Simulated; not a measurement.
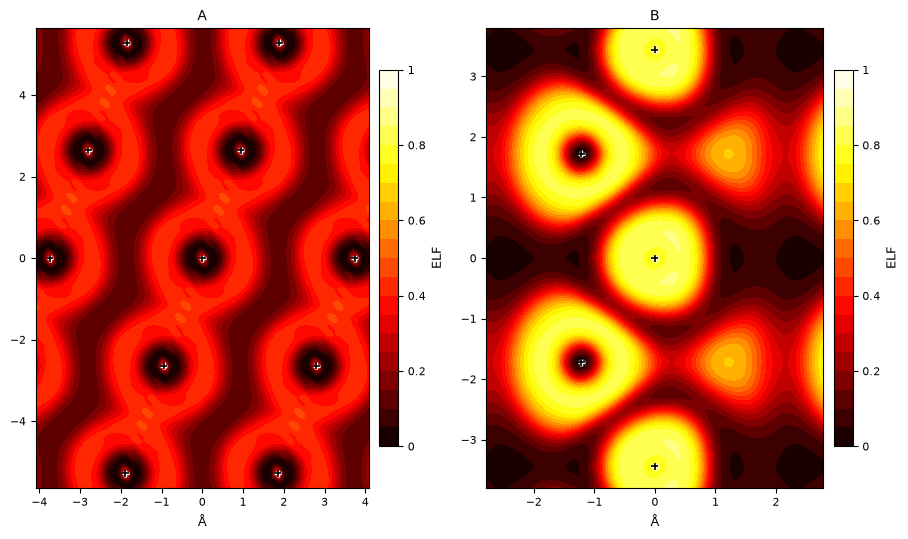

The electron localisation function of 2 systems, each on a plane through atoms (crosses mark nuclei in the plane).

Level of theory: DFT PBEsol, scalar-relativistic, plane waves, PAW.

System 1: HfN, the (011) plane of the conventional cell. Space group F-43m; a cell that goes back to a database of computed crystals (as listed there, or changed since), not necessarily the ambient phase; computed without spin polarisation.

System 2: Ge, the (111) plane of the conventional cell. Space group Cmmm; a structure from a database of computed crystals, not necessarily the ambient phase; changed on purpose from its base cell (strain -0.050 along x and y, -0.025 along z, atoms carried along); computed pressure about 6 GPa in this cell.

```yaml
crystal:
  lattice:
    - [2.65458, 0.00000, 0.00000]
    - [0.00000, 4.94098, 0.00000]
    - [0.00000, 0.00000, 2.63078]
  atoms:
    - { symbol: Ge, position: [0.00000, 0.50000, 0.00000] }
    - { symbol: Ge, position: [0.50000, 0.00000, 0.00000] }
```

### Match each panel to its system.

Panel A is system 2, Ge: the plane holds Ge. Ge–Ge (2.80 Å): the ELF is about 0.40 at the midpoint. Panel B is system 1, HfN: the plane holds Hf and N. Hf–N (2.11 Å): the ELF peaks at about 0.80 in the valence shell of N, 0.6 Å from its nucleus, and drops to about 0.25 between the two atoms; no localised pair shows between them.

Wall time of the runs: PBEsol single point, 30 s on one thread of Intel Xeon at 2.5 GHz (Skylake/Cascade Lake); PBEsol cell relaxation (2 atoms), 46 s on 2 threads of Intel Xeon Platinum 8259CL (Skylake/Cascade Lake). Launch command of the longer: `dft run input.yaml --threads 2 --pin off --max-ram 5120MiB --backend cpu --events-out ev --progress --plain --runs-dir out`. This isn't a like-for-like benchmark. The hosts were shared, and the program was a development build.
